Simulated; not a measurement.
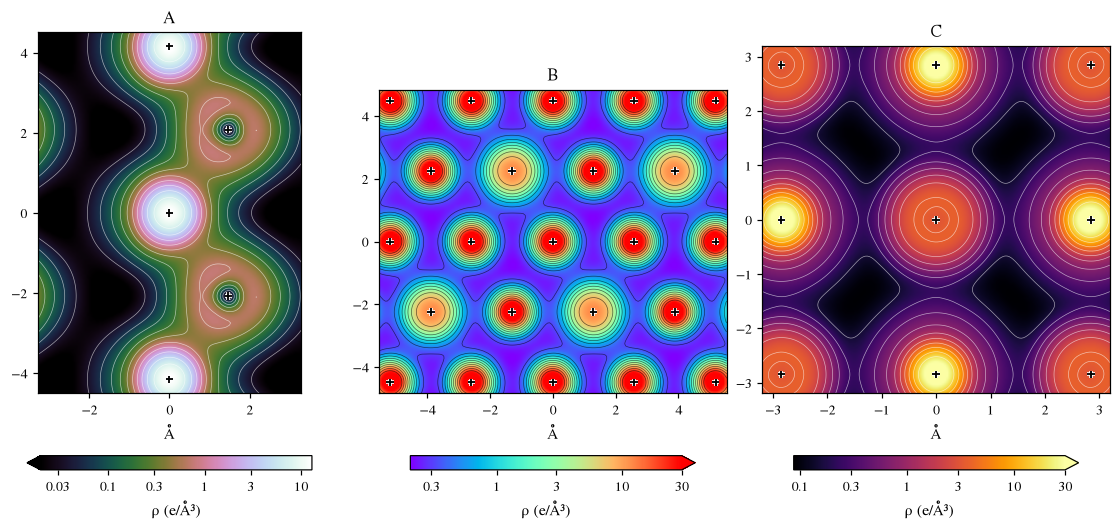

The valence charge density (pseudo) of 3 systems, each on a plane through atoms (crosses mark nuclei in the plane).

Level of theory: DFT PBEsol, scalar-relativistic, plane waves, PAW.

System 1: InP, the (110) plane of the conventional cell. Space group F-43m; a generated structure, not necessarily the stable one.

```cif
data_structure
_symmetry_space_group_name_H-M 'P 1'
_symmetry_Int_Tables_number 1
_cell_length_a 5.8782
_cell_length_b 5.8782
_cell_length_c 5.8782
_cell_angle_alpha 90.000
_cell_angle_beta 90.000
_cell_angle_gamma 90.000
_cell_volume 203.11
loop_
_atom_site_label
_atom_site_type_symbol
_atom_site_fract_x
_atom_site_fract_y
_atom_site_fract_z
_atom_site_occupancy
In1 In 0.50000 0.50000 0.00000 1
In2 In 0.00000 0.50000 0.50000 1
In3 In 0.00000 0.00000 0.00000 1
In4 In 0.50000 0.00000 0.50000 1
P1 P 0.25000 0.75000 0.25000 1
P2 P 0.75000 0.75000 0.75000 1
P3 P 0.75000 0.25000 0.25000 1
P4 P 0.25000 0.25000 0.75000 1
```

System 2: YSe, the (010) plane of the conventional cell. Space group Fm-3m; computed without spin polarisation.

System 3: Cu$_{3}$Pt, the (111) plane of the conventional cell. Space group Pm-3m; computed without spin polarisation.

Match each panel to its system.

Answer. Panel A is system 1, InP: the plane holds In and P. In–P (2.55 Å): the density is about 0.45 e/Å³ at the midpoint. Panel B is system 3, Cu$_{3}$Pt: the plane holds Cu and Pt. Cu–Cu (2.59 Å): ρ is about 0.25 e/Å³ halfway. Panel C is system 2, YSe: the plane holds Y and Se. Y–Se (2.84 Å): the density is about 0.25 e/Å³ at the midpoint.

Timing: 3 timed runs behind this (inputs of 2 to 4 atoms) needed 2.2 to 30 s of wall time each, on one thread of various AMD EPYC, Arm Neoverse and Intel Xeon processors. Launch command: `dft run input.yaml --threads 1 --pin off --max-ram 2560MiB --backend cpu --events-out ev --progress --plain --runs-dir out`. The hosts were shared, and the program was a development build.
